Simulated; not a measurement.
Single-point calculation, with input and output: TiN

System: TiN (Fm-3m, 2 atoms in the cell).
Method: DFT PBEsol, scalar-relativistic, plane waves, PAW, PAW set soft_1, spin-polarised.

The structure derives from an entry of the Crystallography Open Database. Figures and captions count atoms from 1; the log counts them from 0 in places.

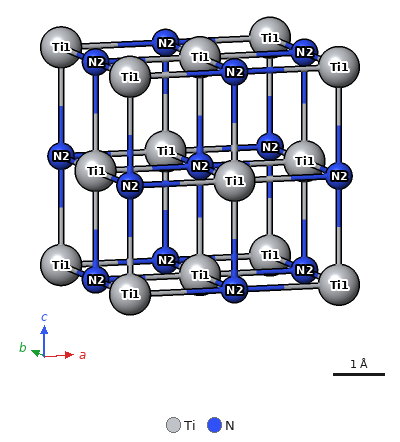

**Figure 1.** The structure as given in the input (ball-and-stick view of the cell 4 times as large as that of the calculation, set on its symmetry axes, seen slightly off an axis; atoms are numbered from 1 in the order of the input). An atom can appear more than once, as a periodic image.

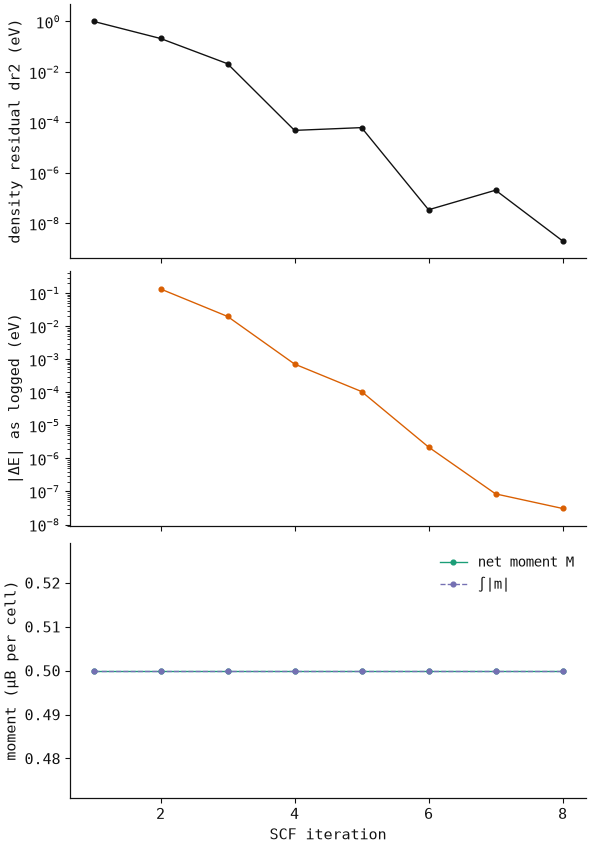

**Figure 2.** Convergence of the self-consistent field: density residual dr2, size of the energy change and magnetic moment against the SCF iteration. The residual comes down, with one marked jump up, by a factor of about 6, at step 7. The net moment stays at 0.5 μB per cell.

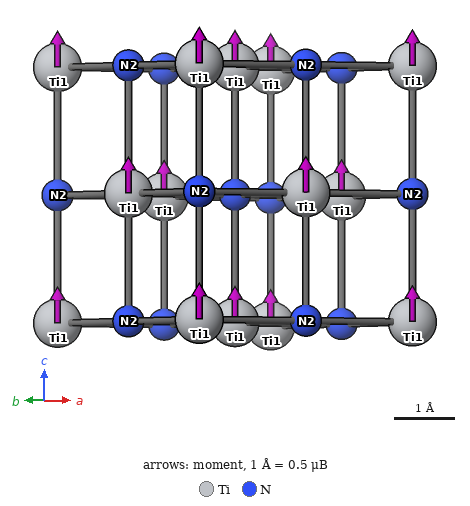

**Figure 3.** Magnetic moments of the sites as pink arrows (ball-and-stick view of the cell 4 times as large as that of the calculation, set on its symmetry axes, seen at an oblique angle; atoms are numbered from 1 in the order of the input); small moments hardly show. The run is collinear, so the axis drawn is arbitrary. Site moments: Ti1 (0.32 μB). They are counted near the atoms and needn't add up to the moment of the cell.

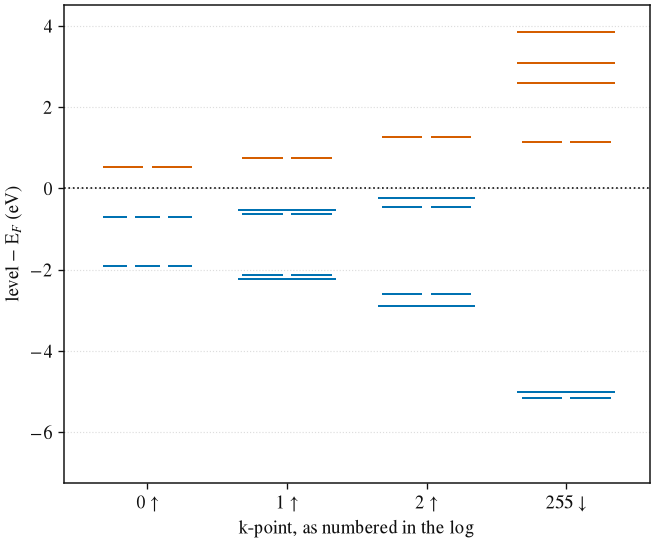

**Figure 4.** Kohn–Sham levels near the Fermi level (dotted) at the few k-points that the log prints; levels within 0.02 eV of each other stand side by side. The system is metallic on the full mesh.

These pictures come from the run below.

Input file:
```yaml
crystal:
  lattice:
    - [0.0, 2.1565869739, 2.1565869739]
    - [2.1565869739, 0.0, 2.1565869739]
    - [2.1565869739, 2.1565869739, 0.0]
  atoms:
    - { symbol: Ti, position: [0.0, 0.0, 0.0], spin: 0.5 }
    - { symbol: "N", position: [0.5, 0.5, 0.5] }
basis:
  ecutwfc: 520.0
kpoints:
  mp_grid: { grid: [20, 20, 20] }
hamiltonian:
  xc: pbesol
  pseudopotentials: { kind: paw, paw: { folder: soft_1 } }
scf:
  occupations: { method: gaussian, width: 0.15 }
  lower_state_search: "off"
output:
  forces: true
  stress: true
  eigenvalues: true
  populations: true
magnetization:
  spin_polarized: true
  initial_magnetization: 0.5
  spin_locking: { lock_magnetization: hard }
```

Command:
```bash
dft run input.yaml --threads 2 --pin off --max-ram 4096MiB --backend cpu --events-out ev --progress --plain --runs-dir out
```

What the program printed:
```
Warning: [file] the record states the generating functional pbe (its physics header spells it `PBE`), which answers neither for hamiltonian.xc's functional nor for the pbesol family's — results may be inconsistent (PPs are generated against a specific XC)
Warning: [file] the record states the generating functional pbe (its physics header spells it `PBE`), which answers neither for hamiltonian.xc's functional nor for the pbesol family's — results may be inconsistent (PPs are generated against a specific XC)
Warning: output.stress: scf.convergence.dr2_threshold = 1e-7 eV (the SCF's general default) is looser than the 2e-10 eV advised for a printed stress (1e-10 eV for each atom of the cell: 2). What an SCF threshold leaves in a stress goes as its square root, and in the free energy as the threshold itself, and one threshold admits the most on a small cell: of the crystals measured, under no hybrid functional and no lock of the moments, on runs that ended without the residual-converged pass, on stresses that held no estimate of that error, the worst erred by over 100 MPa in a component at 1e-7 eV an atom and by under 5 at 1e-10. Set scf.convergence.dr2_threshold to 2e-10 eV or tighter. The threshold is an SCF's pass mark: one that does not reach it within its budget of iterations ends unconverged, or closes short of it on a stop that the run arms, and scf.convergence.dr2_threshold's page says what that costs each kind of run
Engine: dft, aarch64-unknown-linux-gnu
Pseudopotentials: kind: paw
Pseudopotential: Ti, paw, valence charge 12, recommended cutoff 420 eV (normal), [file]
Pseudopotential: N, paw, valence charge 5, recommended cutoff 420 eV (normal), [file]
Functional definition: PBEsol
  exchange = pbesol_x
  correlation = pbesol_c
Crystal: 2 atoms, lattice volume = 20.060 Å³
Basis set: ecut = 520 eV, 537 PW (Γ), exchange–correlation on 48×48×48 points (8 copies of the dense FFT grid, shifted against one another)
Bands: 13, of which v1, the nominal top of the filled ones, is band 9 counted from 1 (8 counted from 0)
Symmetry: 48 space group operations
Space group: Fm-3m (ITA 225), of the structure as read, at distance tolerance 2.7e-5 Å
Magnetic group: BNS 225.116 (UNI 1618), of the structure as read, at distance tolerance 2.7e-5 Å
k-points: 256 of 8000
Non-local potential: Ti, projectors of the file, l = 0: 3, l = 1: 2, l = 2: 3, l = 3: 1
Non-local potential: N, projectors of the file, l = 0: 2, l = 1: 2, l = 2: 1
PAW form: soft (Blöchl's): semilocal exchange-correlation on the pseudo side does not see the compensation charge
PAW frozen core: Ti, regenerated for the run's functional, and the local potential with it (the file was generated under x = pbe(κ = 0.804, μ = 0.2195149727645171), c = pbe(β = 0.06672455060314922))
PAW frozen core: N, regenerated for the run's functional, and the local potential with it (the file was generated under x = pbe(κ = 0.804, μ = 0.2195149727645171), c = pbe(β = 0.06672455060314922))
PAW one-centre angular grid: Ti, 590 points (default); XC on 64 Gauss nodes
PAW one-centre angular grid: N, 110 points (default); XC on 64 Gauss nodes
Initial density: superposition of atomic densities (chi_scale 0.1, normalization cell, long waves kept (reshape's long-wave potential 0.00 eV rms))
Starting moments: Σ|m| = 0.5 μB on 1 of 2 sites
Initial wavefunctions: pseudopotential atomic-orbital guess
Functional: x = pbesol(κ = 0.804, μ = 0.12345679012345678), c = pbesol(β = 0.046)
SCF iter   1: F=—  HF=-2856.201262 eV  |F-HF|=—  |Δ(HF+E_count)|=         —  Δρ=3.88e-2 (↑3.88e-2 ↓2.79e-2)  dr2=1.00e0  dr2_m=2.49e-2  M=0.500 μB ∫|m|=0.500 μB  β_m=0.30  ethr=3.10e-3  ⟨swp⟩=4.8  Hψ=71931  notcnv=0
automatic band count: the SCF goes on with 17 bands, as 13 were too few: the levels above may hold too much charge
preconditioner: auto → none  [metal: Δε(μ)=0.021 eV  Ē_g=14.311 eV  σ=0.150 eV  W_gap=0.08  n_scr=8 (ndim 8)  ℏωp=24.9 eV  f_vac=0.000  D(μ)=0.80/eV (n_scr^D=8)  sad-step TF]
SCF iter   2: F=—  HF=-2856.066151 eV  |F-HF|=—  |Δ(HF+E_count)|=   1.35e-1  Δρ=2.02e-2 (↑2.02e-2 ↓1.64e-2)  dr2=2.10e-1  dr2_m=1.13e-2  M=0.500 μB ∫|m|=0.500 μB  β_m=0.42  ethr=3.10e-3  ⟨swp⟩=2.0  Hψ=15300  notcnv=0  defer=1695
SCF iter   3: F=—  HF=-2856.046201 eV  |F-HF|=—  |Δ(HF+E_count)|=   1.99e-2  Δρ=7.87e-3 (↑7.39e-3 ↓7.87e-3)  dr2=2.10e-2  dr2_m=2.08e-3  M=0.500 μB ∫|m|=0.500 μB  β_m=0.60  ethr=1.24e-3  ⟨swp⟩=2.0  Hψ=9334  notcnv=0  defer=1702
SCF iter   4: F=—  HF=-2856.045482 eV  |F-HF|=—  |Δ(HF+E_count)|=   7.20e-4  Δρ=4.67e-4 (↑4.48e-4 ↓4.67e-4)  dr2=4.80e-5  dr2_m=1.21e-5  M=0.500 μB ∫|m|=0.500 μB  β_m=0.63  ethr=1.24e-4  ⟨swp⟩=2.1  Hψ=10375  notcnv=0  defer=1698
SCF iter   5: F=—  HF=-2856.045588 eV  |F-HF|=—  |Δ(HF+E_count)|=   1.06e-4  Δρ=3.10e-4 (↑2.51e-4 ↓3.10e-4)  dr2=6.18e-5  dr2_m=9.68e-7  M=0.500 μB ∫|m|=0.500 μB  β_m=0.66  ethr=2.82e-7  ⟨swp⟩=2.0  Hψ=11696  notcnv=0  defer=1698
SCF iter   6: F=—  HF=-2856.045590 eV  |F-HF|=—  |Δ(HF+E_count)|=   2.21e-6  Δρ=3.65e-5 (↑3.65e-5 ↓2.14e-5)  dr2=3.44e-8  dr2_m=1.37e-7  M=0.500 μB ∫|m|=0.500 μB  β_m=0.80  ethr=5.88e-10  ⟨swp⟩=7.0  Hψ=46488  notcnv=0
SCF iter   7: F=—  HF=-2856.045590 eV  |F-HF|=—  |Δ(HF+E_count)|=   8.46e-8  Δρ=1.94e-5 (↑1.94e-5 ↓1.39e-5)  dr2=2.05e-7  dr2_m=9.19e-9  M=0.500 μB ∫|m|=0.500 μB  β_m=0.79  ethr=2.02e-10  ⟨swp⟩=4.4  Hψ=32194  notcnv=0
SCF iter   8: F=-2856.045590 eV  HF=-2856.045590 eV  |F-HF|=1.79e-9  |Δ(HF+E_count)|=   3.06e-8  Δρ=2.03e-6 (↑1.19e-6 ↓2.03e-6)  dr2=2.01e-9  dr2_m=1.23e-10  M=0.500 μB ∫|m|=0.500 μB  ethr=2.02e-10  ⟨swp⟩=1.9  Hψ=23229  notcnv=0
SCF 1 converged in 8 iterations: F = -2856.045590 eV  dr2 = 2.01e-9
  greatest PAW one-centre occupation: 0.998 electrons in one spin orbital (limit 2), on the Ti atom at site 0 (counted from 0), in its partial waves of l = 0
SCF converged after 8 iterations
Stability checked in part: among states of this total moment the steps that led to this state did not find it unstable. No probe was made; neither looks for a lower state of another moment (fixed_total_moment; see scf.lower_state_search)
Magnetization: 0.5000 μB (8.7500 up, 8.2500 down)
Absolute magnetization: 0.5000 μB (∫|ρ↑−ρ↓|, with the PAW one-centre terms)
Spin contamination: 0.0008 ħ² per cell (⟨S²⟩ above its minimum at these occupations)
Per-site moments (μB) at R_I (Å): [(0.31545293273118435, 0.88959212673375), (0.031895331070057424, 0.88959212673375)]
Free energy (F): -2856.045590 eV
Harris-Foulkes:  -2856.045590 eV  (|F-HF|=1.79e-9)
Internal energy: -2856.036290 eV  (E = F + TS)
E sigma→0 (E₀):  -2856.040940 eV
Entropy (-TS):   -0.009300 eV (-4.650 meV/atom)
Fermi energy:    15.904694 (↑ 16.291288, ↓ 15.518099) eV
--- Per-component energies (eV) ---
  E_band       = -108.584108
  E_kinetic    = 407.163476
  E_local      = -868.026137  (includes V_loc(G=0)·N_el)
  E_nonlocal   = 95.892800
  E_hartree    = 334.470122
  E_xc         = -174.888649
  E_vxc        = -221.016816  (∫ρ·V_xc dr)
  E_paw        = -1139.114447  (= ΣΔE_a)
  E_vpaw       = -191.536795  (= ΣTr[D̂ρ^β])
  E_aug_tail   = -0.000057  (compensation charges beyond the density's cutoff)
  E_ewald      = -1511.700881
  E_core_change = 0.167483  (= ΣΔE_core)
  E_smearing   = -0.009300  (= −TS)
  E_closure    = 0.000000  (closes the sum)
  Σ components = -2856.045590   (vs F -2856.045590, Δ=0.00e0)
--- Forces (eV/Å), atoms counted from 1 ---
  atom   1  Ti    -0.00000000     0.00000000     0.00000000
  atom   2  N      0.00000000    -0.00000000     0.00000000
  max |Σ_I F_I| component: 6.51e-30 eV/Å
--- Stress (GPa, compression-positive) ---
      -17.863943       0.000000       0.000000
        0.000000     -17.863943       0.000000
       -0.000000       0.000000     -17.863943
  P = ⅓ Tr σ = -17.8639 GPa (-178.639 kbar)
--- Band table (eV; the first three rows and the last of 512) ---
  k-point 0 ↑: bands = ["-41.8180", "-17.9443", "-17.9443", "-17.9443", "-0.8155", "13.9980", "13.9980", "13.9980", "15.2007", "15.2007", "15.2007", "16.4185", "16.4185", "20.6657", "28.7362", "34.8106", "34.8106"]
  k-point 1 ↑: bands = ["-41.8160", "-17.9583", "-17.9455", "-17.9455", "-0.7697", "13.6838", "13.7748", "13.7748", "15.2799", "15.2799", "15.3703", "16.6390", "16.6390", "20.8073", "28.7645", "34.7450", "34.7505"]
  k-point 2 ↑: bands = ["-41.8104", "-17.9988", "-17.9490", "-17.9490", "-0.6350", "13.0101", "13.2975", "13.2975", "15.4450", "15.4450", "15.6526", "17.1760", "17.1760", "21.1905", "28.8024", "34.5448", "34.5448"]
  k-point 255 ↓: bands = ["-41.3359", "-17.8867", "-17.8867", "-17.7616", "1.0866", "10.7416", "10.7416", "10.8892", "17.0547", "17.0547", "18.4934", "18.9871", "19.7385", "27.6599", "27.6599", "28.4457", "31.7564"]
--- Löwdin populations: 2 sites ---
  site symbol       q [e]    m [muB]
     0     Ti     11.1102     0.4647
     1      N      5.8194     0.0297
  spilling = 0.004140 (of n_electrons = 17.000000)
```

File populations.tsv:
```
# site	symbol	l	j	q_up	q_dn
# orbitals = lowdin
# n_electrons = 17.000000
# spilling = 0.004140
0	Ti	0_3S	-	0.972469	0.972444
0	Ti	0_4S	-	0.224427	0.220050
0	Ti	1_3P	-	2.994835	2.994764
0	Ti	2_3D	-	1.595723	1.135488
1	N	0_2S	-	0.780087	0.778995
1	N	1_2P	-	2.144492	2.115851
```

Results in brief:

- outcome: converged
- space group (tolerance 0.01 Å): Fm-3m (225)
- electrons treated: 17
- free energy: −2856.0456 eV
- Fermi energy: 15.905 eV
- gap on the k-point mesh: none (metallic)
- net moment of the cell: 0.50 μB
- integrated absolute moment: 0.50 μB
- pressure: −17.86 GPa
- largest force (length of the vector): under 0.001 eV/Å
- hardware: 2 threads of Arm Neoverse N1, 98 GiB of memory available, shared host
- wall time: 17 s (CPU time 32 s)
- peak memory: 0.45 GiB

Notes:

The electronic state found may not be the lowest one. Warnings of the run: the PAW datasets were made with another functional; the SCF threshold is looser than advised for the printed stress. The cell is under a tension of 17.9 GPa at this level, so it is not at its volume of zero pressure.
